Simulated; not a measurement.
# TiSe2 (P-3m1): equation of state

How stiff is TiSe2 in PBE, and what volume does it want? The cell is scaled to several volumes.

The COD entry that gives the cell may itself be a prediction, so a difference from it is no test against experiment.

Program: an electronic-structure code. These are calculated values, not measurements. Logs are shortened: lines on timing, memory, paths and dates and some standing lists are left out, and cuts for length are marked.

### Step 1. The structure

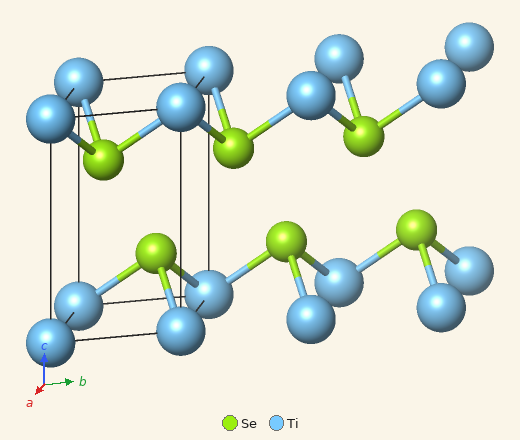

The structure, seen slightly off an axis (selenium green, titanium blue).

### Step 2. Equation of state, PBE

Potentials or basis: all-electron LAPW, scalar-relativistic.

This step only gathers the single runs of the series.

What came out:

| Quantity | Value |
| --- | --- |
| Equilibrium volume | 22.05 Å³/atom |
| Bulk modulus at fixed shape and positions | 79 GPa |
| Pressure derivative of the bulk modulus | 4.2 |

Energy against volume, from the lowest point:
```
volume (Å³/atom)  energy (meV/atom)
          20.371              36.50
          20.804              19.41
          21.237               7.97
          21.671               1.67
          22.104               0.00
          22.538               2.49
          22.971               8.76
```

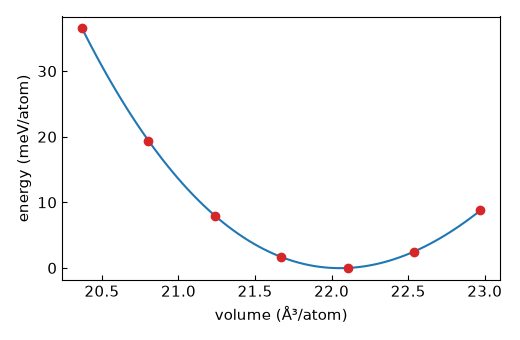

Energy against volume with the fitted curve.

Caveat: the cell was scaled at fixed shape and fractional positions, which overstates the stiffness of a crystal with free parameters, most of all of layers and chains; this functional lacks dispersion, which binds the layers, so pressure and spacing across them come out too large.

Time and hardware: the PBE equation of state behind this (3 atoms in its input) needed 1.9 min (wall time) on 2 threads of Intel Xeon Platinum 8259CL (Skylake/Cascade Lake). The host was shared, and the program was a development build.
